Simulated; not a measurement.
**A series of single points on AlN**

System: AlN (P2₁, 4 atoms in the cell).
Method: DFT LDA, scalar-relativistic, plane waves, PAW, PAW set soft_1, no spin polarisation.

The 5 runs differ only in the geometry, by an even scaling of the cell at fixed fractional positions. The structure derives from an entry of the Crystallography Open Database.

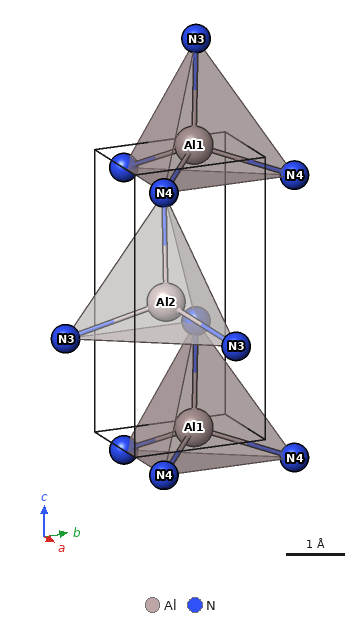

Figure 1. The structure of run 3 (polyhedral view of the cell of the calculation, seen slightly off an axis; polyhedra are completed across the faces of the cell; atoms are numbered from 1 in the order of the input).

## Input of run 3
```yaml
crystal:
  lattice:
    - [3.1142507998, 0.0, 0.0]
    - [-1.5571253999, 2.6970203064, 0.0]
    - [0.0, 0.0, 4.9846160402]
  atoms:
    - { symbol: Al, position: [0.3054891404, 0.6666666667, 0.0015210182] }
    - { symbol: Al, position: [0.6945108596, 0.3333333333, 0.5015210182] }
    - { symbol: "N", position: [0.358183494, 0.6666666667, 0.3834789818] }
    - { symbol: "N", position: [0.641816506, 0.3333333333, 0.8834789818] }
basis:
  ecutwfc: 520.0
kpoints:
  mp_grid: { grid: [9, 9, 6] }
hamiltonian:
  xc: lda
  pseudopotentials: { kind: paw, paw: { folder: soft_1 } }
scf:
  occupations: { method: gaussian, width: 0.05 }
output:
  forces: true
  stress: true
  eigenvalues: true
```

Command:
```bash
dft run input.yaml --threads 1 --pin off --max-ram 2048MiB --backend cpu --events-out ev --progress --plain --runs-dir out
```

Lattice vectors (Å) and fractional positions of run 3:
```
   3.114251    0.000000    0.000000
  -1.557125    2.697020    0.000000
   0.000000    0.000000    4.984616
Al  0.305489  0.666667  0.001521
Al  0.694511  0.333333  0.501521
N   0.358183  0.666667  0.383479
N   0.641817  0.333333  0.883479
```

Run 4 differs from it as follows:
```diff
-    - [3.1142507998, 0.0, 0.0]
-    - [-1.5571253999, 2.6970203064, 0.0]
-    - [0.0, 0.0, 4.9846160402]
+    - [3.1401951683, 0.0, 0.0]
+    - [-1.5700975842, 2.7194887886, 0.0]
+    - [0.0, 0.0, 5.0261421483]
```

## Results, with one run withheld

```csv
run,volume per atom (Å³),"free energy per atom, from the lowest run given (meV)",pressure (GPa),gap on the mesh (eV)
1,9.464,35.63,18.29,4.87
2,9.958,0.00,5.31,4.55
3,10.467,0.49,−5.19,4.11
4,10.730,?,?,?
5,10.995,32.26,−13.71,3.68
```

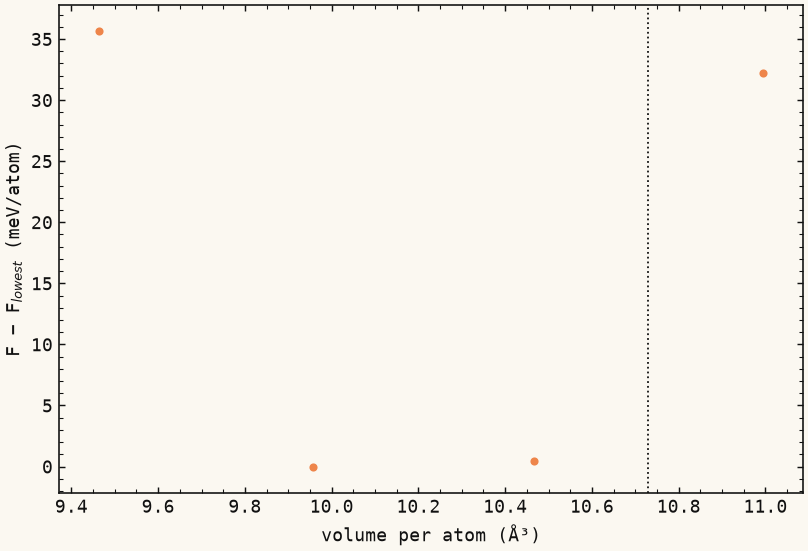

Figure 2. Free energy per atom of the runs given; the dotted line marks run 4.

What should run 4 give?

A quadratic polynomial in V^(−2/3) (the Birch–Murnaghan form), fitted to the 4 runs given, misses them by at most 0.03 meV per atom. With x = V^(−2/3) − 0.21269 Å⁻², it reads F = −3.9348 + 37.388 x + 3.3501e+05 x² (meV per atom). At run 4 it gives 12.84 meV per atom, and the run itself gives 12.83. The slope of the fit gives a pressure −dF/dV of −9.70 GPa there, and the run prints −9.71 GPa. The fit has its minimum at 10.199 Å³ per atom, where V d²F/dV² gives 212 GPa. Cell shape and fractional positions are held, so this is the stiffness under even scaling; the relaxed bulk modulus wasn't computed. The gap on the mesh goes, without turning, from 4.87 eV in run 1 to 3.68 eV in run 5; run 4 has 3.89 eV. These are gaps of this functional on this mesh, which can miss the band edges; they aren't the measured gap.

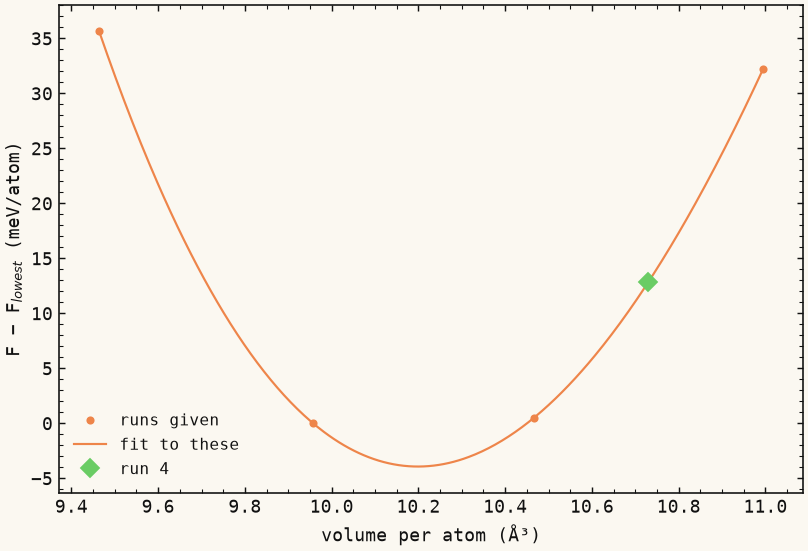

Figure 3. The fit and the withheld run.

## Output, shortened to warnings, some set-up lines, iterations and results (run 4)
```
Warning: [file] the record states the generating functional pbe (its physics header spells it `PBE`), which answers neither for hamiltonian.xc's functional nor for the lda family's — results may be inconsistent (PPs are generated against a specific XC)
Warning: [file] the record states the generating functional pbe (its physics header spells it `PBE`), which answers neither for hamiltonian.xc's functional nor for the lda family's — results may be inconsistent (PPs are generated against a specific XC)
Basis set: ecut = 520 eV, 1117 PW (Γ)
Symmetry: 2 space group operations
k-points: 164 of 486 (time reversal used)
Initial density: superposition of atomic densities (chi_scale 0.1, normalization cell, long waves kept (reshape's long-wave potential 0.00 eV rms))
[...]
SCF iter   1: F=—  HF=-1782.407105 eV  |F-HF|=—  |Δ(HF+E_count)|=         —  Δρ=1.28e-1  dr2=8.81e0  ethr=3.10e-3  ⟨swp⟩=5.4  Hψ=12208  notcnv=0
SCF iter   2: F=—  HF=-1779.723612 eV  |F-HF|=—  |Δ(HF+E_count)|=    2.68e0  Δρ=3.35e-2  dr2=3.34e-1  ethr=3.10e-3  ⟨swp⟩=3.0  Hψ=5819  notcnv=0
SCF iter   3: F=—  HF=-1779.607919 eV  |F-HF|=—  |Δ(HF+E_count)|=   1.16e-1  Δρ=1.23e-2  dr2=3.92e-2  ethr=2.09e-3  ⟨swp⟩=1.0  Hψ=2160  notcnv=0
SCF iter   4: F=—  HF=-1779.593436 eV  |F-HF|=—  |Δ(HF+E_count)|=   1.45e-2  Δρ=4.32e-4  dr2=5.46e-5  ethr=2.45e-4  ⟨swp⟩=2.0  Hψ=2622  notcnv=0
SCF iter   5: F=—  HF=-1779.593446 eV  |F-HF|=—  |Δ(HF+E_count)|=   9.22e-6  Δρ=4.14e-5  dr2=3.91e-7  ethr=3.41e-7  ⟨swp⟩=2.0  Hψ=3178  notcnv=0
SCF iter   6: F=-1779.593446 eV  HF=-1779.593446 eV  |F-HF|=3.90e-9  |Δ(HF+E_count)|=   6.11e-8  Δρ=8.19e-6  dr2=1.24e-8  ethr=6.25e-10  ⟨swp⟩=5.0  Hψ=10296  notcnv=0
SCF 1 converged in 6 iterations: F = -1779.593446 eV  dr2 = 1.24e-8
SCF converged after 6 iterations
Free energy (F): -1779.593446 eV
Harris-Foulkes:  -1779.593446 eV  (|F-HF|=3.90e-9)
Internal energy: -1779.593446 eV  (E = F + TS)
E sigma→0 (E₀):  -1779.593446 eV
Fermi energy:    8.564737 eV
--- Per-component energies (eV) ---
  E_band       = 22.749004
  E_kinetic    = 309.406392
  E_local      = -426.330067  (includes V_loc(G=0)·N_el)
  E_nonlocal   = 92.657106
  E_hartree    = 154.771355
  E_xc         = -194.984097
  E_vxc        = -212.100217  (∫ρ·V_xc dr)
  E_paw        = -1128.590456  (= ΣΔE_a)
  E_vpaw       = -50.426736  (= ΣTr[D̂ρ^β])
  E_aug_tail   = -0.000080  (compensation charges beyond the density's cutoff)
  E_ewald      = -586.795121
  E_core_change = 0.271521  (= ΣΔE_core)
  E_smearing   = -0.000000  (= −TS)
  E_closure    = 0.000000  (closes the sum)
  Σ components = -1779.593446   (vs F -1779.593446, Δ=0.00e0)
--- Forces (eV/Å), atoms counted from 1 ---
  atom   1  Al     0.48090249     0.03258565     0.05964509
  atom   2  Al    -0.48090249    -0.03258565     0.05964509
  atom   3  N     -0.25564232     0.01338386    -0.05962139
  atom   4  N      0.25564232    -0.01338386    -0.05962139
  max |Σ_I F_I| component: 4.74e-5 eV/Å
--- Stress (GPa, compression-positive) ---
      -10.435491      -0.429581       0.000000
       -0.429583      -9.703626       0.000000
        0.000000       0.000000      -8.988904
  P = ⅓ Tr σ = -9.7093 GPa (-97.093 kbar)
```

The program warns: the PAW datasets were made with another functional.

Run times: 5 timed runs behind this (LDA single point; inputs of 4 atoms) took 15 to 18 s of wall time each (median 18 s), on one thread of Arm Neoverse N1. The hosts were shared with other jobs. The program was a development build.
